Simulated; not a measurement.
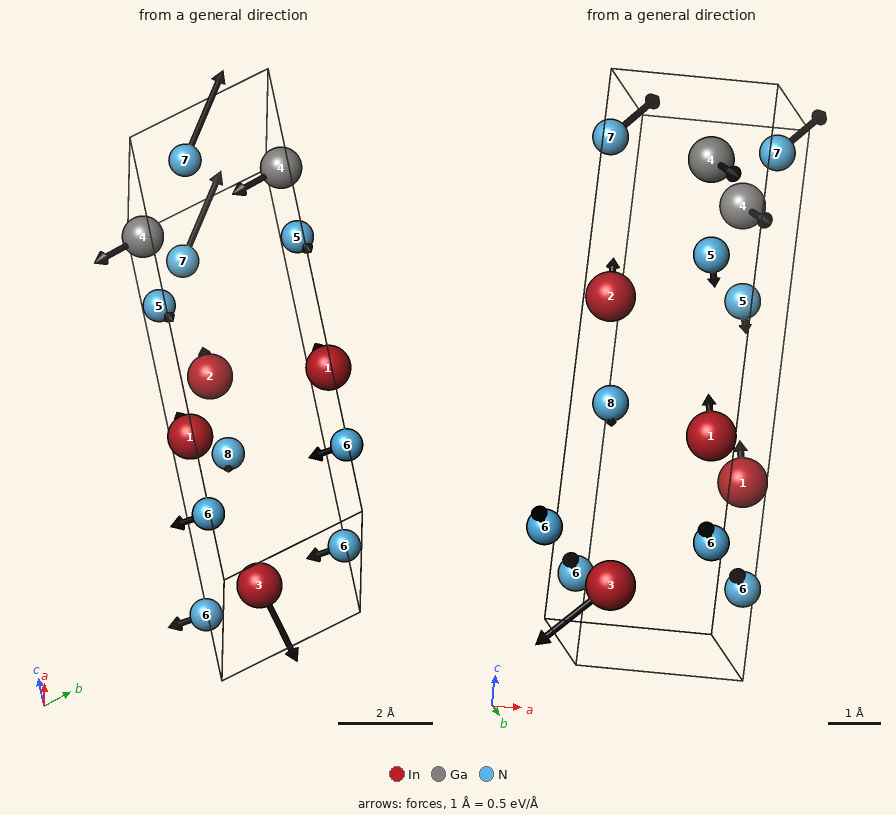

A spheres-only picture of a crystal structure, seen from two general directions. The parallelepiped is the simulation cell. The arrows are the computed forces on the atoms.

System: In3GaN4. Calculation details: DFT r2SCAN, scalar-relativistic, plane waves, PAW; a 500 eV plane-wave basis, Brillouin-zone sampling on an 11×11×3 mesh, Gaussian smearing of 0.03 eV, no spin polarisation.

Q: Is the structure at rest?

A: No. The atoms still feel forces of up to about 0.89 eV/Å, far above a usual threshold of 0.01 to 0.03 eV/Å.

Q: Which atom is pushed hardest?

A: N7, about 0.89 eV/Å.

Provenance: a structure listed in the Materials Project. The cell was then strained or its atoms displaced on purpose. A calculation with the program used it as input.

Cost: the r2SCAN single point behind this (8 atoms in its input) took 49 s of wall time on 2 threads of Intel Xeon 6975P-C (Granite Rapids), with a peak memory of 1.2 GiB. The host was shared, so the time is rough. The program was a development build.
